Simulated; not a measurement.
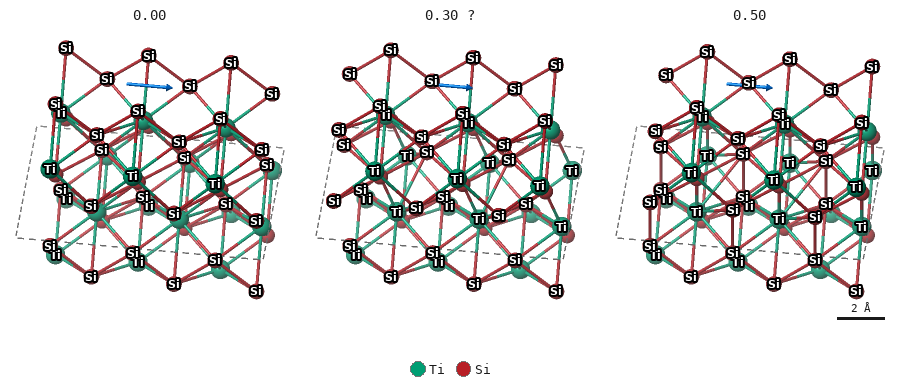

A crystal of TiSi2 (Cmcm): the crystal above a cut along the (0 −1 0) plane of the conventional cell (between a plane of Ti below and one of Si above, 1.96 Å apart) is slid rigidly by fractions of an in-plane lattice vector 3.56 Å long (a generalised stacking fault). One cut stands in each cell, which starts 13.3 Å high; nothing is relaxed, and the dashed outline marks the cut, the arrow on top the direction of slip. A ball-and-stick model of the layers on both sides of the cut, seen obliquely from above.

The calculation used DFT PBEsol, scalar-relativistic, plane waves, PAW. (plane-wave cutoff 420 eV; k-point mesh 13 × 13 × 4; occupations gaussian; smearing width 0.15 eV; no spin polarisation). Energies (free energies at the smearing named) are counted from the relaxed crystal.

| slip (fraction of the lattice vector) | γ (mJ/m²) |
| --- | --- |
| 0.00 | 0 |
| 0.10 | 332 |
| 0.20 | 1264 |
| 0.30 | ? |
| 0.40 | 4139 |
| 0.50 | 4794 |

Question: Fill in the missing row.

Answer: A straight line between the two neighbours gives 2702 mJ/m². A cubic through the four nearest rows (0.10, 0.20, 0.40, 0.50) gives, with Lagrange weights, (−0.1667)(332) + (0.6667)(1264) + (0.6667)(4139) + (−0.1667)(4794) = 2748 mJ/m². The calculation gives 2677 mJ/m², so the cubic is 71 mJ/m² too high and the straight line 25 mJ/m² too high, as the curve bends upwards here.

The whole profile:

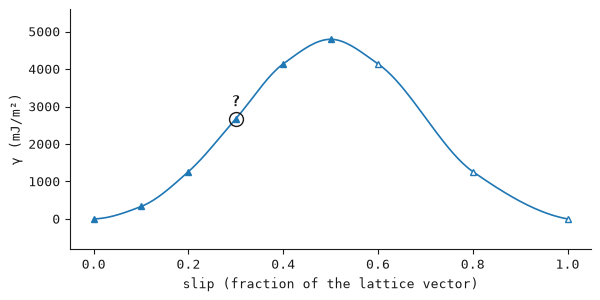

Time and hardware: 6 of the runs behind this (PBEsol single point; inputs of 12 atoms) took 32 to 78 s of wall time each (median 66 s), on 2 threads of Arm Neoverse V2 or Intel Xeon at 2.8 GHz (Skylake/Cascade Lake). Launch command: `dft run input.yaml --threads 2 --pin off --max-ram 5120MiB --backend cpu --events-out ev --progress --plain --runs-dir out`. The hosts were shared with other jobs. The program was a development build.
